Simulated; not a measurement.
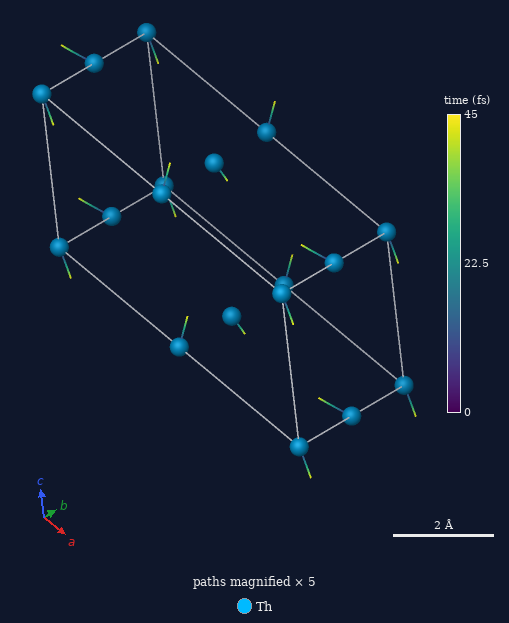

A Born-Oppenheimer molecular dynamics run of a 4-atom cell of Th (set up in Im-3m), 45 fs long. Lines trace each atom's path, coloured by time; spheres stand at the starting positions. The excursions are magnified 5 times. Seen slightly off an axis in the simulation cell.

Theory: DFT, PBE, all-electron LAPW, scalar-relativistic. Run with plane-wave cutoff 140 eV; k-point mesh 4 × 4 × 7; Fermi-Dirac smearing 0.08 eV; constant energy (NVE); velocities drawn for 1200 K; time step 1.5 fs.

**How do the atoms move?**

In the second half of the run the atoms are, in the root-mean-square, this far from where they began (common drift taken out): Th 0.11 Å. The run lasts only 45 fs, too short to tell vibration from diffusion. The mean temperature in the second half is 1175 K (standard deviation 13 K). The potential energy in the second half lies on average 2.4 meV per atom above the first frame. The mean pressure there is −3.1 GPa. The total energy stays between −0.0012 and 0 meV per atom of its start. A straight-line fit has a slope that amounts to −0.0015 meV per atom over 45 fs (under 0.1 % of the mean kinetic energy), and the ripple about it is under 0.1 % of the kinetic energy's fluctuation. With a drift under 2 % and a ripple under 7 %, the integration is accurate.

Timing: the run behind this (4 atoms in its input) needed 14 min on 2 threads of Intel Xeon 6975P-C (Granite Rapids), with a peak memory of 0.78 GiB. Command: `dft run input.yaml --threads 2 --pin off --max-ram 4096MiB --backend cpu --events-out ev --progress --plain --runs-dir out`. The host was shared, and the program was a development build.
